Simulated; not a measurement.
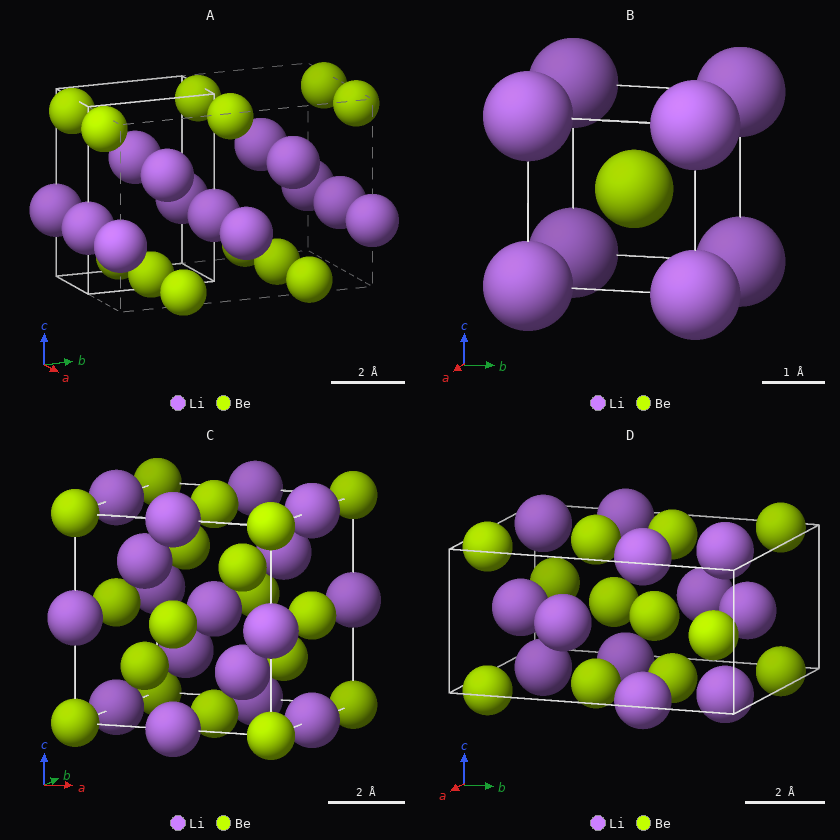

Four structures of LiBe, each relaxed to rest (conventional cells in solid outline, small ones repeated, each panel with its own scale). Method: DFT PBE, scalar-relativistic, plane waves, PAW, without spin polarisation.

**Name the structure in each panel.**

A: 4 atoms a cell on a primitive orthorhombic lattice, Pmmn; B: caesium chloride (CsCl, B2) type, Pm-3m; C: 16 atoms a cell on a face-centred cubic lattice, Fd-3m; D: 16 atoms a cell on a base-centred orthorhombic lattice, Cccm.

**Rank them by energy, lowest first.**

A, then D (+15 meV/atom), C (+52 meV/atom) and B (+196 meV/atom), energies at zero smearing.

**Collect the results in a table.**

| panel | structure | E − E(lowest) (meV/atom) | volume (Å³/atom) | gap (eV) |
| --- | --- | --- | --- | --- |
| A | Pmmn | 0 | 11.3 | metal |
| D | Cccm | 15 | 11.2 | metal |
| C | Fd-3m | 52 | 11.0 | metal |
| B | Pm-3m | 196 | 11.2 | metal |

Some of these may be structure types tried for this composition rather than known phases, and the most stable form need not be among them. Gaps are taken on the k-mesh, the band path or extra points of each run.

Time and hardware: 4 timed runs behind this (PBE cell relaxation; inputs of 2 to 8 atoms) took 13 s to 1.9 min of wall time each, on one thread of Arm Neoverse V1 (where recorded). Some hosts were shared with other jobs. The program was a development build.
